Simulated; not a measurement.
Read the following structure.

```
Dy Ni
1.0
     7.16000    0.00000    0.00000
     0.00000    7.16000    0.00000
     0.00000    0.00000    7.16000
Dy Ni
8 16
Direct
  0.50000 0.00000 0.50000
  0.25000 0.25000 0.25000
  0.50000 0.50000 0.00000
  0.25000 0.75000 0.75000
  0.00000 0.00000 0.00000
  0.75000 0.25000 0.75000
  0.00000 0.50000 0.50000
  0.75000 0.75000 0.25000
  0.12500 0.62500 0.12500
  0.12500 0.87500 0.37500
  0.37500 0.87500 0.12500
  0.37500 0.62500 0.37500
  0.12500 0.12500 0.62500
  0.12500 0.37500 0.87500
  0.37500 0.37500 0.62500
  0.37500 0.12500 0.87500
  0.62500 0.62500 0.62500
  0.62500 0.87500 0.87500
  0.87500 0.87500 0.62500
  0.87500 0.62500 0.87500
  0.62500 0.12500 0.12500
  0.62500 0.37500 0.37500
  0.87500 0.37500 0.12500
  0.87500 0.12500 0.37500
```

### Characterise the structure given above.

Composition: DyNi2. It takes space group Fd-3m (No. 227) on a face-centred cubic lattice. It adopts the structure known as cubic Laves phase (C15, MgCu₂ type). The cell comprises 8 formula units: 8 Dy, 16 Ni. Every Dy atom has twelve Ni and four Dy (2.97 Å to Ni, 3.10 Å to Dy) as neighbours. Ni bonds to six Dy and six Ni (2.97 Å to Dy, 2.53 Å to Ni). The bonds build a three-dimensional framework.

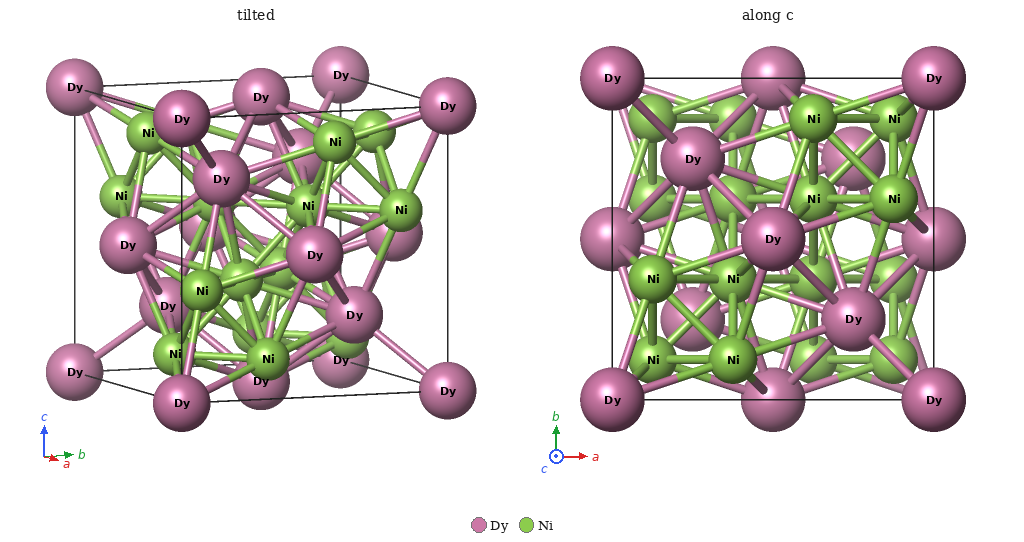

The image is a ball-and-stick drawing of a crystal, viewed slightly off an axis and along the c axis. The conventional unit cell is drawn as a box.

The cell started as a structure as deposited in the Crystallography Open Database. Earlier steps of the study may have refined or changed the cell and positions. It was set up as input for a calculation with the program.

The run behind this (6 atoms in its input) was stopped at its time limit after 12 min of wall time on 2 threads (processor not recorded). The program was a development build.
